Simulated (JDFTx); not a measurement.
**Geometry relaxation of TiRh (part 2 of 2)**

TiRh (Pm-3m, 2 atoms in the cell); Kohn-Sham DFT of a periodic cell, TPSS, SG15-PBE-1.2, no spin polarisation (JDFTx 1.7.0 (patched build)); cutoff 1088.45 eV, 3×3×3 k-mesh, fermi-dirac of 0.05 eV. The structure derives from a Materials Project entry. The settings are looser than a standard set-up, so the numbers are not reference values.

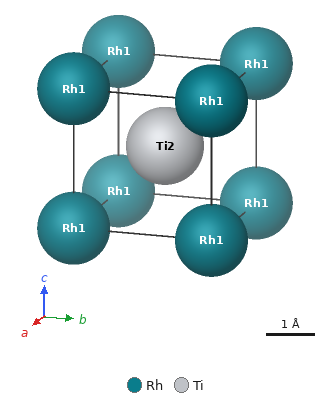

Figure 1. The geometry at step 2 of the log (spheres-only view of the cell of the calculation, seen slightly off an axis; atoms are numbered from 1 in the order of the input).

The program's output, continued
```
-------- Electronic minimization -----------
Will mix electronic and kinetic density at each iteration.
	FillingsUpdate:  mu: +0.705520712  nElectrons: 29.000000
	FillingsUpdate:  mu: +0.747212712  nElectrons: 29.000000
SCF: Cycle:  0   F: -166.178573487336109   dF: +4.022e-02   |Residual|: 7.973e-01   |deigs|: 1.106e-03
	FillingsUpdate:  mu: +0.736113837  nElectrons: 29.000000
SCF: Cycle:  1   F: -166.148619135766978   dF: +2.995e-02   |Residual|: 6.599e-01   |deigs|: 4.293e-02
	FillingsUpdate:  mu: +0.732415411  nElectrons: 29.000000
SCF: Cycle:  2   F: -166.234150829057825   dF: -8.553e-02   |Residual|: 2.082e-01   |deigs|: 2.802e-02
	FillingsUpdate:  mu: +0.730964162  nElectrons: 29.000000
SCF: Cycle:  3   F: -166.239980180091948   dF: -5.829e-03   |Residual|: 2.590e-02   |deigs|: 5.577e-03
	FillingsUpdate:  mu: +0.731266372  nElectrons: 29.000000
SCF: Cycle:  4   F: -166.239841029484580   dF: +1.392e-04   |Residual|: 3.139e-02   |deigs|: 5.701e-04
	FillingsUpdate:  mu: +0.731567186  nElectrons: 29.000000
SCF: Cycle:  5   F: -166.239991890301923   dF: -1.509e-04   |Residual|: 4.007e-03   |deigs|: 9.039e-04
	FillingsUpdate:  mu: +0.731536882  nElectrons: 29.000000
SCF: Cycle:  6   F: -166.239987009650264   dF: +4.881e-06   |Residual|: 5.455e-03   |deigs|: 2.716e-04
	FillingsUpdate:  mu: +0.731560876  nElectrons: 29.000000
SCF: Cycle:  7   F: -166.239994321987581   dF: -7.312e-06   |Residual|: 1.465e-03   |deigs|: 1.212e-04
	FillingsUpdate:  mu: +0.731559297  nElectrons: 29.000000
SCF: Cycle:  8   F: -166.239994982808383   dF: -6.608e-07   |Residual|: 2.289e-04   |deigs|: 4.195e-05
	FillingsUpdate:  mu: +0.731568726  nElectrons: 29.000000
SCF: Cycle:  9   F: -166.239994989944051   dF: -7.136e-09   |Residual|: 1.490e-04   |deigs|: 1.272e-05
	FillingsUpdate:  mu: +0.731568437  nElectrons: 29.000000
SCF: Cycle: 10   F: -166.239994992931940   dF: -2.988e-09   |Residual|: 6.140e-05   |deigs|: 5.488e-06
	FillingsUpdate:  mu: +0.731567874  nElectrons: 29.000000
SCF: Cycle: 11   F: -166.239994994693234   dF: -1.761e-09   |Residual|: 3.121e-05   |deigs|: 2.066e-06
	FillingsUpdate:  mu: +0.731567291  nElectrons: 29.000000
SCF: Cycle: 12   F: -166.239994994941100   dF: -2.479e-10   |Residual|: 2.469e-05   |deigs|: 7.749e-07
	FillingsUpdate:  mu: +0.731567141  nElectrons: 29.000000
SCF: Cycle: 13   F: -166.239994995112397   dF: -1.713e-10   |Residual|: 6.527e-06   |deigs|: 8.003e-07
SCF: Converged (|Delta E|<1.000000e-09 for 2 iters).

Setting wave functions to eigenvectors of Hamiltonian
# Lattice vectors:
R =
[      5.82091            0            0  ]
[            0      5.82091            0  ]
[            0            0      5.82091  ]
unit cell volume = 197.23

# Strain tensor in Cartesian coordinates:
[   -0.0112054            0            0  ]
[            0   -0.0112054            0  ]
[            0            0   -0.0112054  ]

# Stress tensor in Cartesian coordinates [Eh/a0^3]:
[ -4.08668e-06            0            0  ]
[            0 -4.08668e-06            0  ]
[            0            0 -4.08668e-06  ]

# Ionic positions in cartesian coordinates:
ion Rh  -0.000000000024720  -0.000000000024720  -0.000000000024720 1
ion Ti   2.910456770223968   2.910456770223968   2.910456770223968 1

# Forces in Cartesian coordinates:
force Rh   0.000000000000000   0.000000000000000  -0.000000000000000 1
force Ti   0.000000000000000   0.000000000000000  -0.000000000000000 1

# Energy components:
   Eewald =     -133.6336361606241780
       EH =       29.5835008452840214
     Eloc =      -95.3842069372750814
      Enl =       -5.2854700335476847
      Exc =      -18.1024381598422579
       KE =       56.5844542731231925
-------------------------------------
     Etot =     -166.2377961728819855
       TS =        0.0021988222304016
-------------------------------------
        F =     -166.2399949951123972

LatticeMinimize: Iter:   2  F: -166.239994995112397  |grad|_K:  2.371e-04  alpha:  1.000e+00  linmin:  1.000e+00

-------- Electronic minimization -----------
Will mix electronic and kinetic density at each iteration.
	FillingsUpdate:  mu: +0.731567141  nElectrons: 29.000000
	FillingsUpdate:  mu: +0.730744441  nElectrons: 29.000000
SCF: Cycle:  0   F: -166.239972301005849   dF: +1.538e-05   |Residual|: 1.488e-02   |deigs|: 3.773e-07
	FillingsUpdate:  mu: +0.730965238  nElectrons: 29.000000
SCF: Cycle:  1   F: -166.239940096876126   dF: +3.220e-05   |Residual|: 1.560e-02   |deigs|: 8.229e-04
	FillingsUpdate:  mu: +0.731067886  nElectrons: 29.000000
SCF: Cycle:  2   F: -166.239991417571559   dF: -5.132e-05   |Residual|: 4.667e-03   |deigs|: 5.686e-04
	FillingsUpdate:  mu: +0.731087794  nElectrons: 29.000000
SCF: Cycle:  3   F: -166.239995169583892   dF: -3.752e-06   |Residual|: 7.449e-04   |deigs|: 1.272e-04
	FillingsUpdate:  mu: +0.731082567  nElectrons: 29.000000
SCF: Cycle:  4   F: -166.239995191230662   dF: -2.165e-08   |Residual|: 4.993e-04   |deigs|: 6.377e-06
	FillingsUpdate:  mu: +0.731071660  nElectrons: 29.000000
SCF: Cycle:  5   F: -166.239995225733537   dF: -3.450e-08   |Residual|: 1.521e-04   |deigs|: 1.581e-05
	FillingsUpdate:  mu: +0.731066432  nElectrons: 29.000000
SCF: Cycle:  6   F: -166.239995227938124   dF: -2.205e-09   |Residual|: 6.752e-05   |deigs|: 6.713e-06
	FillingsUpdate:  mu: +0.731067754  nElectrons: 29.000000
SCF: Cycle:  7   F: -166.239995228859641   dF: -9.215e-10   |Residual|: 2.547e-05   |deigs|: 2.562e-06
	FillingsUpdate:  mu: +0.731067052  nElectrons: 29.000000
SCF: Cycle:  8   F: -166.239995228971992   dF: -1.124e-10   |Residual|: 1.005e-05   |deigs|: 1.023e-06
SCF: Converged (|Delta E|<1.000000e-09 for 2 iters).

Setting wave functions to eigenvectors of Hamiltonian
# Lattice vectors:
R =
[      5.82202            0            0  ]
[            0      5.82202            0  ]
[            0            0      5.82202  ]
unit cell volume = 197.342

# Strain tensor in Cartesian coordinates:
[    -0.011018            0            0  ]
[            0    -0.011018            0  ]
[            0            0    -0.011018  ]

# Stress tensor in Cartesian coordinates [Eh/a0^3]:
[ -1.89025e-07            0            0  ]
[            0 -1.89025e-07            0  ]
[            0            0 -1.89025e-07  ]

# Ionic positions in cartesian coordinates:
ion Rh  -0.000000000024725  -0.000000000024725  -0.000000000024725 1
ion Ti   2.911008513066645   2.911008513066645   2.911008513066645 1

# Forces in Cartesian coordinates:
force Rh  -0.000000000000000  -0.000000000000000  -0.000000000000000 1
force Ti   0.000000000000000   0.000000000000000   0.000000000000000 1

# Energy components:
   Eewald =     -133.6083076870174011
       EH =       29.5956967513507792
     Eloc =      -95.4209059496180174
      Enl =       -5.2855426641606718
      Exc =      -18.1019086185531428
       KE =       56.5831719918623719
-------------------------------------
     Etot =     -166.2377961761360723
       TS =        0.0021990528359232
-------------------------------------
        F =     -166.2399952289719920

LatticeMinimize: Iter:   3  F: -166.239995228971992  |grad|_K:  1.098e-05  alpha:  1.000e+00  linmin: -1.000e+00

-------- Electronic minimization -----------
Will mix electronic and kinetic density at each iteration.
	FillingsUpdate:  mu: +0.731067052  nElectrons: 29.000000
	FillingsUpdate:  mu: +0.731029525  nElectrons: 29.000000
SCF: Cycle:  0   F: -166.239995191446980   dF: +2.231e-08   |Residual|: 5.756e-04   |deigs|: 6.844e-10
	FillingsUpdate:  mu: +0.731037006  nElectrons: 29.000000
SCF: Cycle:  1   F: -166.239995141203110   dF: +5.024e-08   |Residual|: 6.351e-04   |deigs|: 3.296e-05
	FillingsUpdate:  mu: +0.731041729  nElectrons: 29.000000
[... 2 further cycles ...]
SCF: Cycle:  4   F: -166.239995228925551   dF: -3.197e-11   |Residual|: 2.560e-05   |deigs|: 2.535e-06
	FillingsUpdate:  mu: +0.731044082  nElectrons: 29.000000
SCF: Cycle:  5   F: -166.239995229013971   dF: -8.842e-11   |Residual|: 7.833e-06   |deigs|: 6.277e-07
SCF: Converged (|Delta E|<1.000000e-09 for 2 iters).

Setting wave functions to eigenvectors of Hamiltonian
# Lattice vectors:
R =
[      5.82207            0            0  ]
[            0      5.82207            0  ]
[            0            0      5.82207  ]
unit cell volume = 197.347

# Strain tensor in Cartesian coordinates:
[   -0.0110096            0            0  ]
[            0   -0.0110096            0  ]
[            0            0   -0.0110096  ]

# Stress tensor in Cartesian coordinates [Eh/a0^3]:
[  1.09576e-07            0            0  ]
[            0  1.09576e-07            0  ]
[            0            0  1.09576e-07  ]

# Ionic positions in cartesian coordinates:
ion Rh  -0.000000000024725  -0.000000000024725  -0.000000000024725 1
ion Ti   2.911033211090578   2.911033211090578   2.911033211090578 1

# Forces in Cartesian coordinates:
force Rh   0.000000000000000  -0.000000000000000   0.000000000000000 1
force Ti   0.000000000000000   0.000000000000000   0.000000000000000 1

# Energy components:
   Eewald =     -133.6071741165822857
       EH =       29.5962513439456707
     Eloc =      -95.4225623759093651
      Enl =       -5.2855420325209126
      Exc =      -18.1018858318239211
       KE =       56.5831168509652400
-------------------------------------
     Etot =     -166.2377961619255586
       TS =        0.0021990670884071
-------------------------------------
        F =     -166.2399952290139709

LatticeMinimize: Iter:   4  F: -166.239995229013971  |grad|_K:  6.362e-06  alpha:  1.000e+00  linmin:  1.000e+00
LatticeMinimize: Converged (|Delta F|<1.000000e-06 for 2 iters).

Dumping 'run.eigStats' ...
	eMin: -2.198042 at state 0 ( [ +0.000000 +0.000000 +0.000000 ] spin 0 )
	HOMO: +0.700647 at state 1 ( [ +0.000000 +0.000000 +0.333333 ] spin 0 )
	mu  : +0.731044
	LUMO: +0.732441 at state 2 ( [ +0.000000 +0.333333 +0.333333 ] spin 0 )
	eMax: +1.206410 at state 1 ( [ +0.000000 +0.000000 +0.333333 ] spin 0 )
	HOMO-LUMO gap: +0.031795
	Optical gap  : +0.049878 at state 1 ( [ +0.000000 +0.000000 +0.333333 ] spin 0 )
Done!
```

Trajectory as extended XYZ (Å, eV, eV/Å), 5 frames, from step=0 to step=4
```
2
Lattice="3.1152 0.0000 0.0000 0.0000 3.1152 0.0000 0.0000 0.0000 3.1152" Properties=species:S:1:pos:R:3:forces:R:3 step=0 energy=-4523.60051
Rh    0.0000    0.0000    0.0000    0.0000   0.0000   0.0000
Ti    1.5576    1.5576    1.5576    0.0000   0.0000   0.0000
2
Lattice="3.1112 0.0000 0.0000 0.0000 3.1112 0.0000 0.0000 0.0000 3.1112" Properties=species:S:1:pos:R:3:forces:R:3 step=1 energy=-4523.60484
Rh    0.0000    0.0000    0.0000    0.0000   0.0000   0.0000
Ti    1.5556    1.5556    1.5556    0.0000   0.0000   0.0000
2
Lattice="3.0803 0.0000 0.0000 0.0000 3.0803 0.0000 0.0000 0.0000 3.0803" Properties=species:S:1:pos:R:3:forces:R:3 step=2 energy=-4523.62071
Rh    0.0000    0.0000    0.0000    0.0000   0.0000   0.0000
Ti    1.5401    1.5401    1.5401    0.0000   0.0000   0.0000
2
Lattice="3.0809 0.0000 0.0000 0.0000 3.0809 0.0000 0.0000 0.0000 3.0809" Properties=species:S:1:pos:R:3:forces:R:3 step=3 energy=-4523.62072
Rh    0.0000    0.0000    0.0000    0.0000   0.0000   0.0000
Ti    1.5404    1.5404    1.5404    0.0000   0.0000   0.0000
2
Lattice="3.0809 0.0000 0.0000 0.0000 3.0809 0.0000 0.0000 0.0000 3.0809" Properties=species:S:1:pos:R:3:forces:R:3 step=4 energy=-4523.62072
Rh    0.0000    0.0000    0.0000    0.0000   0.0000   0.0000
Ti    1.5405    1.5405    1.5405    0.0000   0.0000   0.0000
```

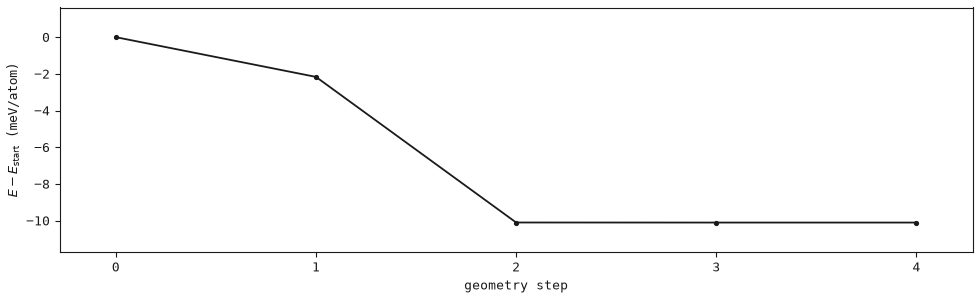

Figure 2. Progress of the relaxation, step by step (steps are counted from 0).

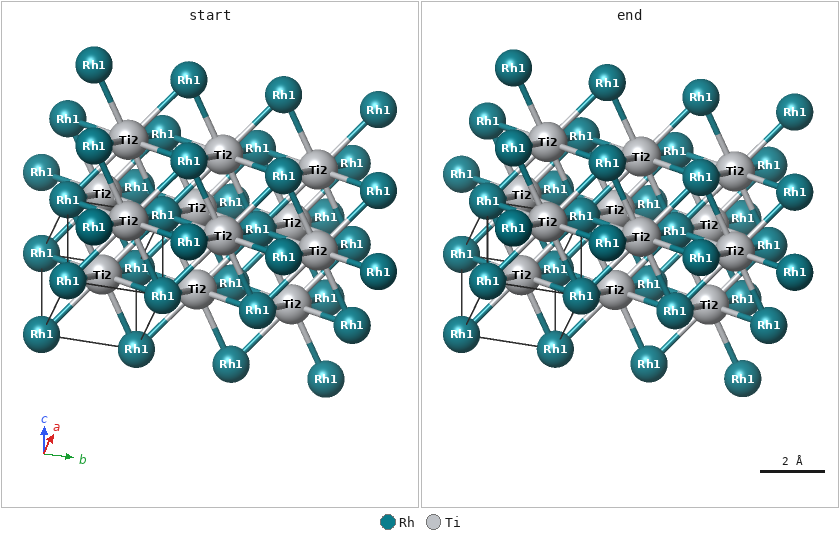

Figure 3. Before (left) and after (right) the relaxation, at one scale (ball-and-stick view of the cell of the calculation, repeated 2 × 3 × 2, seen at an oblique angle). Over 4 geometry steps the energy falls by 10.1 meV per atom. All forces vanish by symmetry, so only the cell relaxes. No atom moves by more than 0.005 Å relative to the cell. Cell: a = b = c 3.115 → 3.081 Å (−1.1 %). Volume −3.3 %. Distances before and after: Rh1–Ti2 2.698 → 2.668 Å. The space group stays Pm-3m (No. 221). (Atoms are counted from 1 in the order of the input.)

The run was set up as follows.

Input
```
lattice \
    5.8868786029     0.0000000000     0.0000000000 \
    0.0000000000     5.8868786029     0.0000000000 \
    0.0000000000     0.0000000000     5.8868786029
coords-type Cartesian
ion Rh     0.0000000000     0.0000000000     0.0000000000 1
ion Ti     2.9434393014     2.9434393014     2.9434393014 1

ion-species pseudo/Rh.upf
ion-species pseudo/Ti.upf
elec-cutoff 40 320
elec-ex-corr mgga-TPSS
kpoint-folding 3 3 3
elec-smearing Fermi 0.0018374661
elec-n-bands 21
electronic-SCF nIterations 100 energyDiffThreshold 1e-09
electronic-minimize nIterations 30 energyDiffThreshold 1e-7
forces-output-coords Cartesian
lattice-minimize nIterations 40 energyDiffThreshold 1e-6

dump-name run.$VAR
dump End Ecomponents EigStats BandEigs Kpoints Forces Stress
```

Run as:
```bash
jdftx -c 1 -i TiRh.in -o TiRh.out
```

Key numbers

- outcome: converged
- space group (tolerance 0.01 Å): Pm-3m (221)
- electrons treated: 29
- free energy: −4523.6207 eV
- Fermi energy: 19.893 eV
- gap on the k-point mesh: none (metallic)
- pressure: 0.00 GPa
- final volume: 29.24 Å³
- largest force (length of the vector) at the end: under 0.001 eV/Å
- final cell: a = 3.081 Å, b = 3.081 Å, c = 3.081 Å, α = 90.00°, β = 90.00°, γ = 90.00°
- hardware: 1 thread of Intel Xeon @ 2.50GHz (Skylake/Cascade Lake), 189 GiB of memory available, shared host

Remarks

Settings noted for this run: functional set to TPSS. The settings depart from the standard set-up of this series, which can bear on the numbers. Points of doubt noted for this run: coarse mesh; metagga forces on grid.
